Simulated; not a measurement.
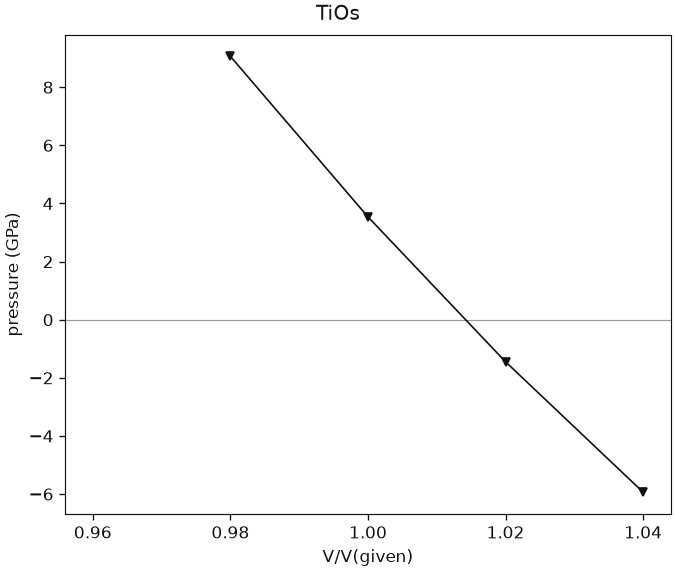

The figure shows the pressure against V/V(given) for TiOs, space group Pm-3m (No. 221).

The given structure:
```yaml
crystal:
  lattice:
    - [3.08000, 0.00000, 0.00000]
    - [0.00000, 3.08000, 0.00000]
    - [0.00000, 0.00000, 3.08000]
  atoms:
    - { symbol: Ti, position: [0.50000, 0.50000, 0.50000] }
    - { symbol: Os, position: [0.00000, 0.00000, 0.00000] }
```

Method: periodic Kohn-Sham DFT of a crystal at fixed atoms, scaled to the stated factor times the given cell; pressure positive in compression. Level: PBE.

- method: frozen-core PAW
- relativity: scalar
- k mesh: 13×13×13
- occupations: Fermi–Dirac
- smearing width: 0.03 eV
- wave cutoff: 420 eV
- PAW set: soft_2

V(given) is 14.61 Å³/atom.

The point at V/V(given) 0.96 is left out of the plot. What does the calculation give there?

```tsv
V/V(given)	pressure (GPa)
0.96	15.2
```

Limits of the calculation: no spin-orbit coupling on heavy atoms.

Cost: 5 timed runs behind this (inputs of 2 atoms) needed 4.1 to 19 s of wall time each (median 5.5 s), on one thread of Intel Xeon Platinum 8488C (Sapphire Rapids). The hosts were shared with other jobs. The program was a development build.
